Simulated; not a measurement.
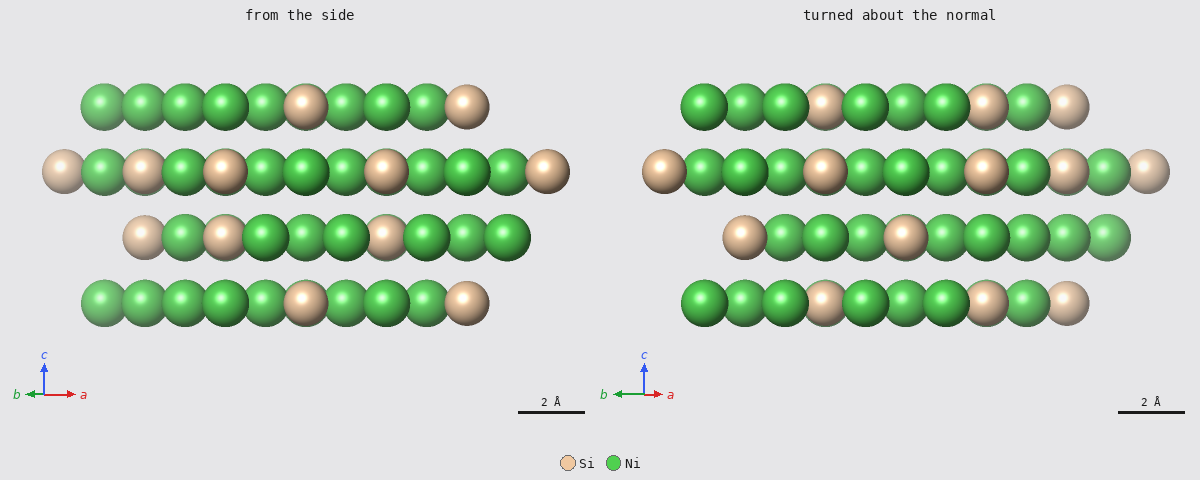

A spheres-only picture of a periodic slab, seen from the side and turned about the normal. The surface normal points up in side views; the vacuum is left out. 2×2 cells are drawn in the plane, with atoms at the edges repeated.

The cell holds 4 Si, 12 Ni. The slab was cut from bulk SiNi3 (Pm-3m).

Which elements lie outermost on each side?

The top face ends in Ni and Si, the bottom face in Ni and Si. The two faces are alike.

Estimate the thickness.

About 6 Å from the lowest to the highest atom.

Name the atomic layers in order from the top face down.

Four planes: SiNi3 / SiNi3 / SiNi3 / SiNi3.

Index the surface.

(1 1 1).

Calculation details: unnamed code, DFT PBEsol, scalar-relativistic, plane waves, PAW; wavefunction cutoff 420 eV, 6×6×1 k-mesh, Gaussian smearing of 0.1 eV, no spin polarisation (a spin-restricted run, not always the ground state).

Estimate the work function for the two faces.

5.12 eV on both faces.

The cell started as a structure based on an entry of the Crystallography Open Database, from which, or from its relaxed cell, a slab was cut. The atoms were relaxed in a fixed cell with DFT PBEsol, scalar-relativistic, plane waves, PAW, but for eight held in place.

Cost: a run of the PBEsol relaxation behind this (16 atoms in its input) took 87 s of wall time on 4 threads of Arm Neoverse V1, with a peak memory of 1.6 GiB. Launch command: `dft run input.yaml --threads 4 --pin off --max-ram 10240MiB --backend cpu --events-out ev --progress --plain --runs-dir out`. The host was shared, and the program was a development build.
